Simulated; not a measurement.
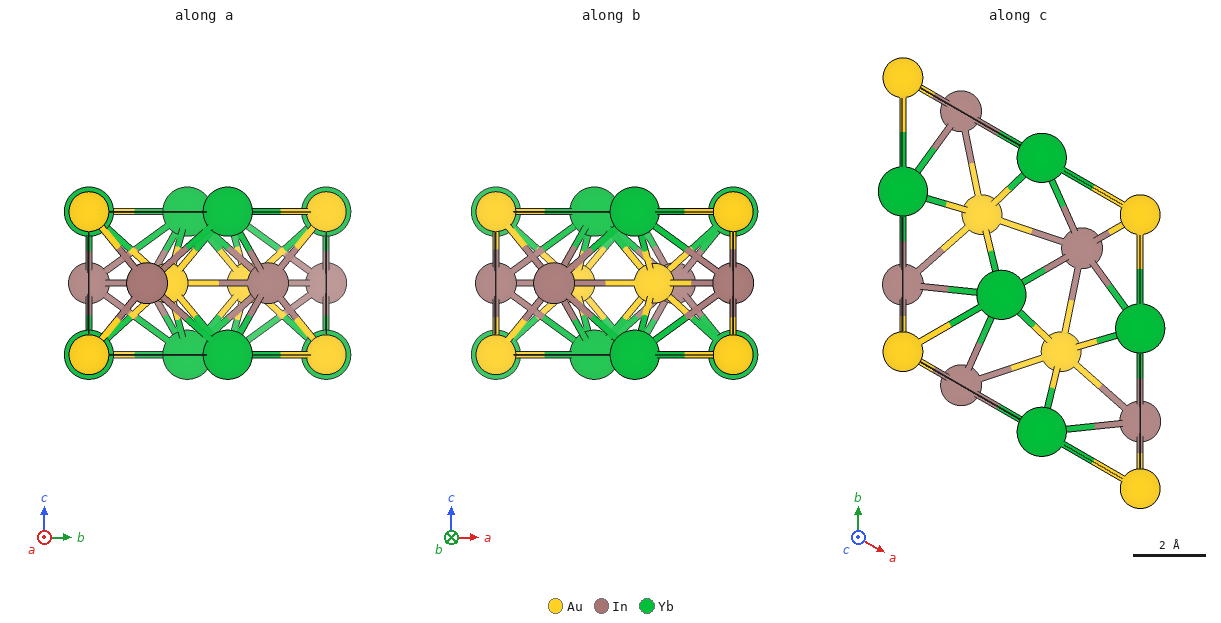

Drawn in the ball-and-stick manner and seen along the a axis, along the b axis and along the c axis. The wireframe shows the conventional unit cell.

The cell measures a = 7.71 Å, b = 7.71 Å, c = 4.03 Å, α = 90.00°, β = 90.00°, γ = 120.00°.

The composition is YbInAu.

What space-group symmetry does the structure have?

P-62m (No. 189), with Au on 2d, Au on 1a, In on 3g and Yb on 3f.

How far does the bonding extend?

The bonds build a three-dimensional framework.

The structure was taken from a structure as deposited in the Crystallography Open Database. Earlier steps of the study, as a rule a relaxation of our own, may have changed the cell and positions, so they can lie some per cent off the listed ones. It was the input of a calculation with the program.

At this level of theory the run's own cell isn't at rest (compressed, at 5 GPa and force components up to 0.7 eV/Å), so its distances can differ from those at equilibrium, the more so the softer the solid.

Timing: the run behind this (9 atoms in its input) took 20 s of wall time on 4 threads of Arm Neoverse V1, with a peak memory of 0.98 GiB. Command: `dft run input.yaml --threads 4 --pin off --max-ram 9216MiB --backend cpu --events-out ev --progress --plain --runs-dir out`. The host was shared, and the program was a development build.
